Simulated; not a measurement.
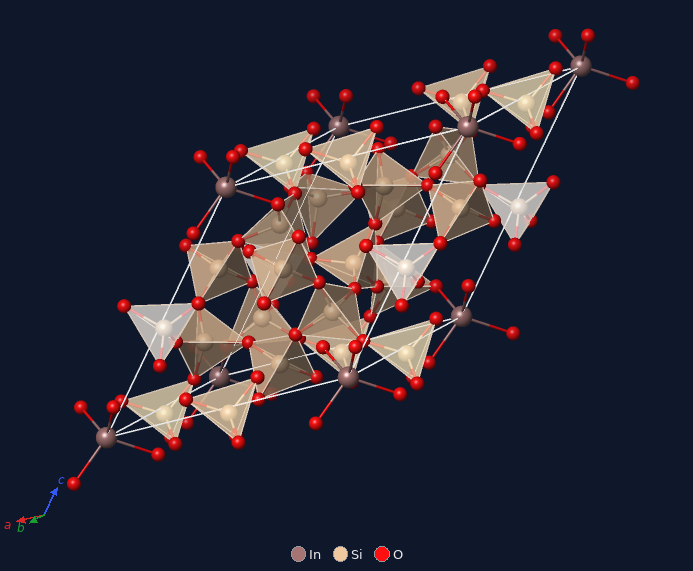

The figure gives a polyhedral picture of the atoms, viewed from a general direction. The frame is the simulation cell; atoms at its boundary are shown with their periodic copies. A few atoms beyond the faces are included.

Edges and angles: a = 9.91 Å, b = 9.91 Å, c = 9.91 Å, α = 119.61°, β = 119.61°, γ = 90.68°.

The composition is InSi$_{15}$O$_{32}$.

Question: What is the coordination of In?

Answer: Four O in a tetrahedral arrangement at about 2.0 Å.

Question: What is the topology of the bonding, in broad terms?

Answer: The bonds build a three-dimensional framework.

Question: What shapes are drawn, and how do they link up?

Answer: The polyhedra are SiO4 tetrahedra; they share corners.

The cell started as a measured structure from the Crystallography Open Database, repeated into a supercell with a point defect put in. The atoms were relaxed in a fixed cell with DFT, PBE, plane-wave PAW, scalar-relativistic.

Time and hardware: a run of the calculation behind this (48 atoms in its input) took 23 min of wall time on 4 threads of Intel Xeon Platinum 8488C (Sapphire Rapids), with a peak memory of 4.7 GiB. The host was shared, and the program was a development build.
